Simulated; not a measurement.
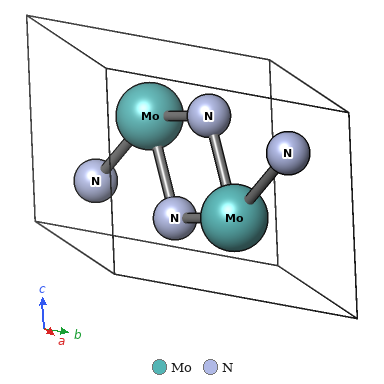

System: MoN₂, space group C2/m (No. 12). The picture shows the cell.

The given structure:
```xyz
6
Lattice="5.3561 -1.7519 0.6797 5.3561 1.7519 0.6797 -1.0904 0.0000 3.5545" Properties=species:S:1:pos:R:3 pbc="T T T"
Mo    3.2521    0.0000    2.9503
Mo    6.3698    0.0000    1.9635
N     1.7828    0.0000    1.2940
N     7.8391    0.0000    3.6198
N     4.4719    0.0000    1.3915
N     5.1500    0.0000    3.5223
```

Method: deformation of a crystal at fixed volume, lengths along the axis scaled against those across it, fractional coordinates fixed, by plane-wave density functional theory with PAW datasets, free energies less that of the undisturbed cell, pressure positive in compression; scalar-relativistic. Level: PBEsol, no spin polarisation.

```csv
setting,value
wave cutoff,420 eV
k mesh,16×16×14
occupations,Gaussian
smearing width,0.15 eV
k shift,"(0, 0, 0) (mesh steps)"
start,relaxed
path,axial
axis direction,"(0, 0, 1) (Cartesian unit vector)"
```

Describe the result: the energy change and pressure against relative axial ratio. The relative axial ratio takes the values 0.85, 0.92, 0.96, 1.00, 1.05, 1.10, 1.20.

The energy change is 242 meV/atom at relative axial ratio 0.85 and 286 meV/atom at 1.20; the lowest computed point is at relative axial ratio 1.00 (0 meV/atom), and no other minimum shows. The pressure goes from 9.2 GPa at relative axial ratio 0.85 to 10.7 GPa at 1.20, not monotonically, with a low of 0.0 GPa at 1.00.

```tsv
axial ratio relative to the start	energy change (meV/atom)	pressure (GPa)
0.85	242	9.2
0.92	63	2.5
0.96	15	0.6
1.00	0	0.0
1.05	22	0.8
1.10	82	3.0
1.20	286	10.7
```

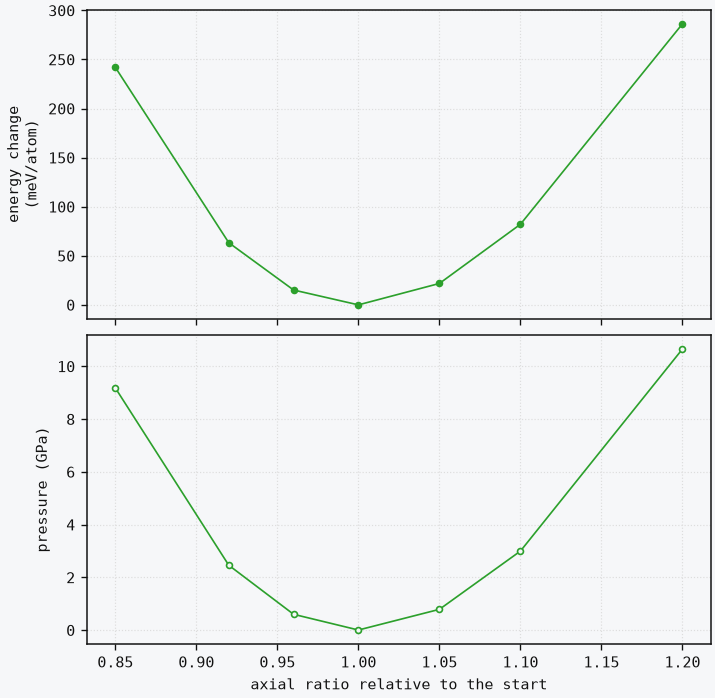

Caveats: the atomic fractions, and in a volume scan the shape, are frozen while scaling, which makes layered, chain and framework solids too stiff.

Time and hardware: 7 of the runs behind this (PBEsol single point; inputs of 6 atoms) took 33 to 47 s of wall time each (median 36 s), on one thread of AMD EPYC 9R45 (Zen 5). Launch command: `dft run input.yaml --threads 1 --pin off --max-ram 2560MiB --backend cpu --events-out ev --progress --plain --runs-dir out`. The hosts were shared, so the times are rough. The program was a development build.
